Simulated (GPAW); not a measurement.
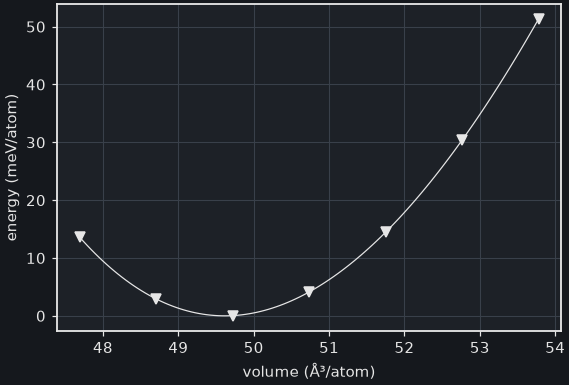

The figure shows the energy against volume.

Calculation (GPAW 26.7.0): PAW DFT in plane waves, on a grid or in atomic orbitals, no spin polarisation; energies at scaled volumes of the given cell, shape and fractions fixed, counted from the fit's minimum, third-order Birch-Murnaghan fit. Level: PBEsol.

Question: For which of these solids was it computed?
A. MoS₂, P-6m2 (No. 187)
B. GaSb, F-43m (No. 216)
C. Mo, Im-3m (No. 229)

Answer: A, MoS₂: energy from 0.04 meV/atom to 51.31 meV/atom, V0 49.62 Å³/atom, B0 54.4 GPa. The others give: GaSb, energy from 0.05 meV/atom to 17.38 meV/atom, V0 28.56 Å³/atom, B0 52 GPa; Mo, energy from 0 meV/atom to 116 meV/atom, V0 15.3 Å³/atom, B0 281 GPa.

For MoS₂, limits of the calculation: the atomic fractions, and in a volume scan the shape, are frozen while scaling, which makes layered, chain and framework solids too stiff.

Run times: 3 timed runs behind this (PBEsol equation of state) took 56 s to 2.2 min of wall time each, on 1 to 4 threads or MPI ranks of various Arm Neoverse and Intel Xeon processors. The hosts were shared with other jobs, which can slow a run.
